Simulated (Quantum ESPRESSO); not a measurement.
## GdS: 7 runs along one coordinate

System: GdS (Fm-3m, 2 atoms in the cell).
Method: Kohn-Sham DFT of a periodic cell, PBE, SSSP 1.3 efficiency PBE, spin-polarised (Quantum ESPRESSO 7.5).

The 7 runs differ only in the geometry, by an even scaling of the cell at fixed fractional positions. The structure derives from a Materials Project entry.

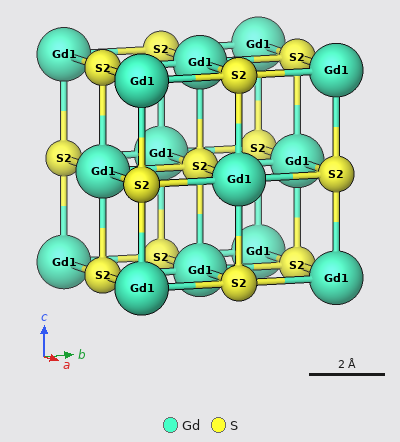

Figure 1. The structure of run 4 (ball-and-stick view of the cell 4 times as large as that of the calculation, set on its symmetry axes, seen slightly off an axis; atoms are numbered from 1 in the order of the input).

## Input of run 4
```
&CONTROL
  calculation = 'scf'
  prefix = 'pwscf'
  outdir = './tmp'
  pseudo_dir = './pseudo'
  tprnfor = .true.
  tstress = .true.
  disk_io = 'nowf'
/
&SYSTEM
  ibrav = 0
  nat = 2
  ntyp = 2
  ecutwfc = 55
  ecutrho = 440
  nbnd = 22
  occupations = 'smearing'
  smearing = 'fd'
  degauss = 0.00367493
  nspin = 2
  starting_magnetization(1) = 0.3889
  starting_magnetization(2) = 0
/
&ELECTRONS
  conv_thr = 4d-10
  electron_maxstep = 120
  mixing_beta = 0.3
/
ATOMIC_SPECIES
Gd   157.2500 Gd.paw.z_18.atompaw.wentzcovitch.v1.2.upf
S     32.0600 s_pbe_v1.4.uspp.F.UPF
CELL_PARAMETERS angstrom
   0.0000000000    2.7955983963    2.7955983963
   2.7955983963    0.0000000000    2.7955983963
   2.7955983963    2.7955983963    0.0000000000
ATOMIC_POSITIONS crystal
Gd     0.0000000000    0.0000000000    0.0000000000
S      0.5000000000    0.5000000000    0.5000000000
K_POINTS automatic
8 8 8 0 0 0
```

Command:
```bash
OMP_NUM_THREADS=1 pw.x -in pw.in > pw.out
```

Lattice vectors (Å) and fractional positions of run 4:
```
   0.000000    2.795598    2.795598
   2.795598    0.000000    2.795598
   2.795598    2.795598    0.000000
Gd  0.000000  0.000000  0.000000
S   0.500000  0.500000  0.500000
```

Run 6 differs from it as follows:
```diff
-   0.0000000000    2.7955983963    2.7955983963
-   2.7955983963    0.0000000000    2.7955983963
-   2.7955983963    2.7955983963    0.0000000000
+   0.0000000000    2.8323868045    2.8323868045
+   2.8323868045    0.0000000000    2.8323868045
+   2.8323868045    2.8323868045    0.0000000000
```

## Results, with one run withheld

```tsv
run	volume per atom (Å³)	free energy per atom, from the lowest run given (meV)	pressure (GPa)
1	20.538	31.24	7.02
2	20.975	15.11	4.74
3	21.412	4.93	2.67
4	21.849	0.08	0.80
5	22.286	0.00	−0.82
6	22.723	?	?
7	23.160	12.22	−3.62
```

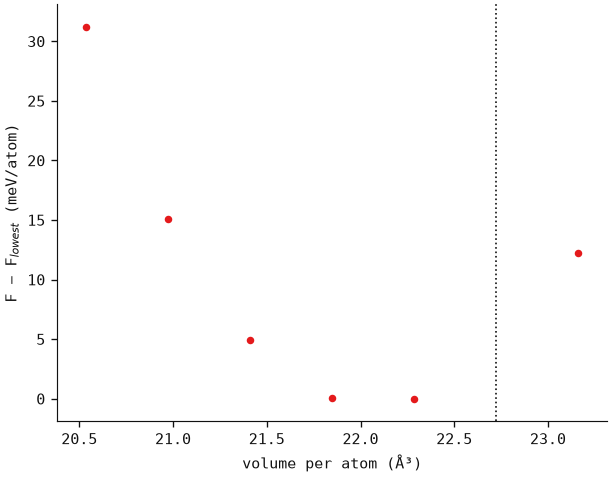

Figure 2. Free energy per atom of the runs given; the dotted line marks run 6.

Estimate the energy of run 6 from the others.

A cubic polynomial in V^(−2/3) (the Birch–Murnaghan form), fitted to the 6 runs given, misses them by under 0.01 meV per atom. With x = V^(−2/3) − 0.12863 Å⁻², it reads F = 1.3964 + 2488.6 x + 8.0864e+05 x² + 1.7343e+06 x³ (meV per atom). At run 6 it gives 4.19 meV per atom, and the run itself gives 4.19. The slope of the fit gives a pressure −dF/dV of −2.27 GPa there, and the run prints −2.34 GPa. The two needn't agree exactly: the fit is approximate, and the printed stress carries an error of its own. The fit has its minimum at 22.073 Å³ per atom, where V d²F/dV² gives 83.4 GPa: the bulk modulus at this level, since symmetry fixes the shape and the positions.

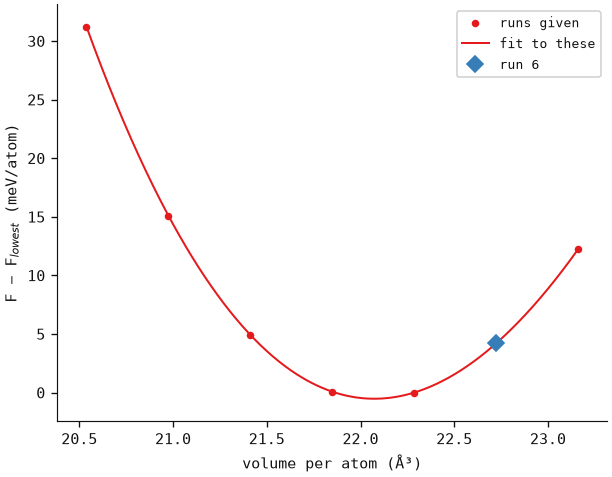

Figure 3. The fit and the withheld run.

## Some lines of the output (run 6)
```
[...]
     total energy              =    -708.40115717 Ry
     total energy              =    -708.40135589 Ry
     total energy              =    -708.40127176 Ry
     total energy              =    -708.40133493 Ry
     total energy              =    -708.40131699 Ry
     total energy              =    -708.40133158 Ry
     total energy              =    -708.40133564 Ry
     total energy              =    -708.40133579 Ry
     total energy              =    -708.40133586 Ry
     the Fermi energy is    13.1424 ev
!    total energy              =    -708.40133586 Ry
     The total energy is F=E-TS. E is the sum of the following terms:
     Computing stress (Cartesian axis) and pressure
          total   stress  (Ry/bohr**3)                   (kbar)     P=      -23.40
```

Cost: 7 timed runs behind this (PBE single point; inputs of 2 atoms) needed 96 s to 1.9 min of wall time each (median 1.7 min), on one thread of Intel Xeon Platinum 8488C (Sapphire Rapids). The hosts were shared, so the times are rough.
